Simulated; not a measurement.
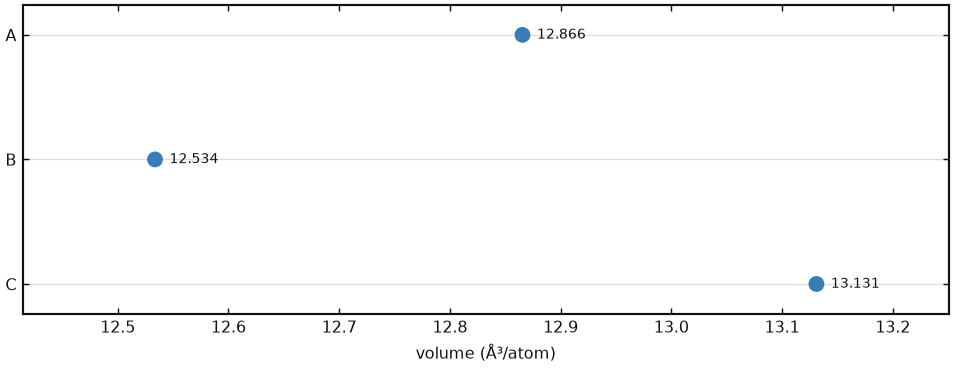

The figure shows the volume by functional for TaN, space group P6_3mc (No. 186). The labels are replaced by letters. In alphabetical order the cases are: LDA; PBE; PBE+D3(BJ).

The cell holds 4 atoms.

Computed with an electronic-structure code: volume and cell lengths of one structure relaxed by several density functionals; plane waves with PAW datasets, Γ-centred k mesh. All runs: no spin polarisation.

```
       setting     value
   occupations  Gaussian
smearing width    0.1 eV
```

The space group named is that of the starting cell.

### Which letter stands for which functional?

A: PBE+D3(BJ) (12.9 Å³/atom); B: LDA (12.5 Å³/atom); C: PBE (13.1 Å³/atom).

Timing: 3 of the runs behind this (inputs of 4 atoms) needed 42 to 50 s of wall time each, on 1 to 2 threads of AMD EPYC 9R45 (Zen 5) or Arm Neoverse V1. The hosts were shared, and the program was a development build.
